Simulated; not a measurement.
```
Ag I
1.0
     4.58000    0.00000    0.00000
     0.00000    4.58000    0.00000
     0.00000    0.00000    6.00000
Ag I
2 2
Direct
  0.00000 0.00000 0.00000
  0.50000 0.50000 0.00000
  0.50000 0.00000 0.30000
  0.00000 0.50000 0.70000
```

Space group P4/nmm.

Level of theory: DFT PBE, scalar-relativistic, plane waves, PAW.

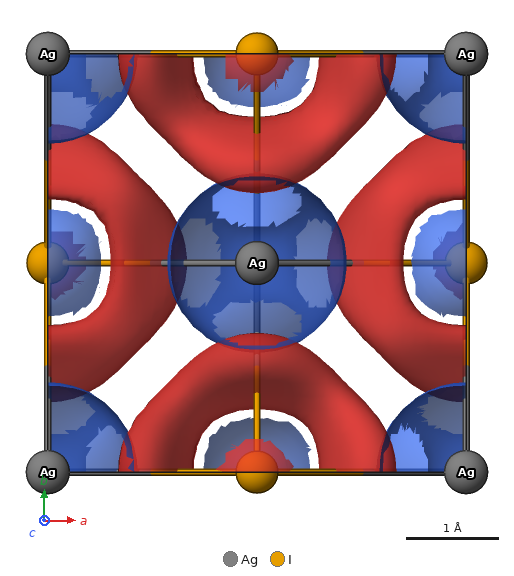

AgI. Density of the crystal less the sum of free-atom densities: red surfaces at +0.02 and blue ones at −0.02 e/Å³, in the conventional cell seen along the c axis (the regions close to the nuclei are left out). Cores are masked to 0.9 Å (Ag) and 0.9 Å (I).

In a PAW calculation such maps are meaningful between the atoms, not at the nuclei.

### Where does charge go when the atoms form this crystal?

Ag–I (2.91 Å): Δρ is +0.03 e/Å³ at the midpoint.
- Ag–Ag (3.24 Å): Δρ is +0.007 e/Å³ at the midpoint.
- Over the whole cell, outside the masked cores, the largest gain, 0.04 e/Å³, lies 1.4 Å from an iodine nucleus and 1.5 Å from a silver one, and the largest loss lies at the edge of the masked core of I.
- The rearranged charge, half the integral of |Δρ|, is about 0.12 e an atom.
- Bader charges: Ag +0.27 and I −0.27 e.

Timing: the run behind this (4 atoms in its input) needed 32 s of wall time on one thread of Intel Xeon Platinum 8375C (Ice Lake), with a peak memory of 0.51 GiB. The command was `dft run input.yaml --threads 1 --pin off --max-ram 2560MiB --backend cpu --events-out ev --progress --plain --runs-dir out`. The host was shared with other jobs. The program was a development build.
